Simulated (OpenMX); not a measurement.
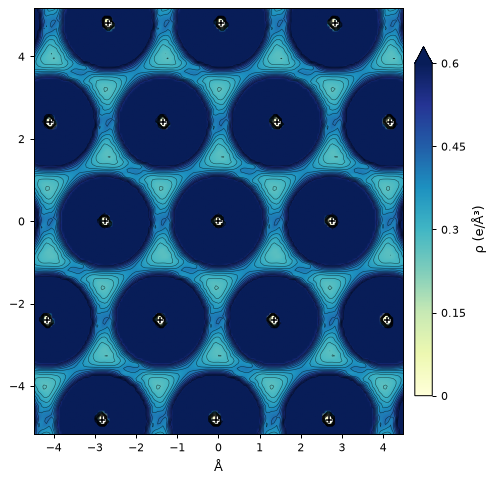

The valence charge density (pseudo) on a plane through atoms (crosses mark nuclei in the plane).

Level of theory: Kohn-Sham DFT of a periodic cell, PBE, OpenMX 2013 PBE set in OpenMX.

Candidates:
A. PbO, a = 3.99 Å, b = 3.99 Å, c = 5.01 Å, α = 90.00°, β = 90.00°, γ = 90.00°. Space group P4/nmm; not relaxed (largest force 0.4 eV/Å); computed pressure about 4 GPa in this cell.
B. Pt, a = 3.90 Å, b = 3.88 Å, c = 2.76 Å, α = 90.13°, β = 133.74°, γ = 90.31°. Space group P-1; changed on purpose from its base cell (cell strained at random at fixed volume); computed pressure about 13 GPa in this cell.
C. TiSi2, a = 2.89 Å, b = 3.36 Å, c = 8.42 Å, α = 90.00°, β = 90.00°, γ = 90.00°. Space group Immm; a cell that goes back to a database of computed crystals (as listed there, or changed since), not necessarily the ambient phase; computed pressure about 8 GPa in this cell.

### Which candidate gave the map?

Candidate B: Pt on the (110) plane of the standardised cell, which holds Pt. Pt–Pt (2.76 Å): ρ is about 0.38 e/Å³ halfway. Pt–Pt (2.79 Å): the density is about 0.41 e/Å³ at the midpoint.

Wall-clock times: PBE band structure (3 atoms), 1.9 min; PBE single point (2 runs), 2 to 4.9 min each. They ran on one thread of Arm Neoverse V1. Launch command of the longest: `openmx PbO.dat -nt 1 > PbO.std`. The times give a sense of scale, and aren't a controlled comparison. The hosts were shared with other jobs, which can slow a run.
